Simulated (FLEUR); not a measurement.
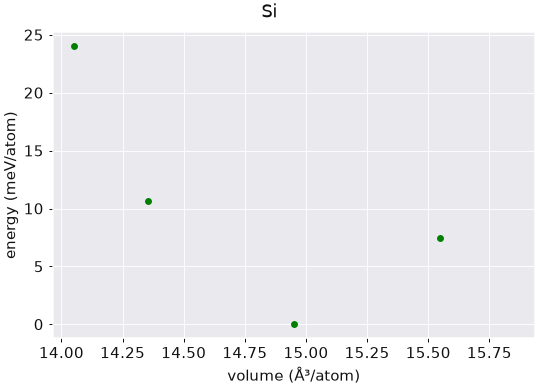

The picture above shows the energy against volume for Si, space group I4_1/amd (No. 141).

Structure:
```yaml
crystal:
  lattice:
    - [-2.37137, 2.37137, 1.32927]
    - [2.37137, -2.37137, 1.32927]
    - [2.37137, 2.37137, -1.32927]
  atoms:
    - { symbol: Si, position: [0.50000, 0.50000, 0.00000] }
    - { symbol: Si, position: [0.25000, 0.75000, 0.50000] }
```

How it was computed, with FLEUR MaX-R8.1 (later development tree): all-electron LAPW DFT, no spin polarisation; energies at scaled volumes of the given cell, shape and fractions fixed, counted from the fit's minimum, third-order Birch-Murnaghan fit. Level: SCAN.

| setting | value |
| --- | --- |
| k mesh | 11×11×11 |
| occupations | Fermi–Dirac |
| smearing width | 0.05 eV |
| potentials | all electron |
| program settings | basis FLAPW, kmax 4.69 1/bohr |

The point at volume 15.847 Å³/atom is left out of the plot. What does the calculation give there?

```json
{"volume (Å³/atom)": "15.847", "energy (meV/atom)": "16.80"}
```

Caveats: the atomic fractions, and in a volume scan the shape, are frozen while scaling, which makes layered, chain and framework solids too stiff.
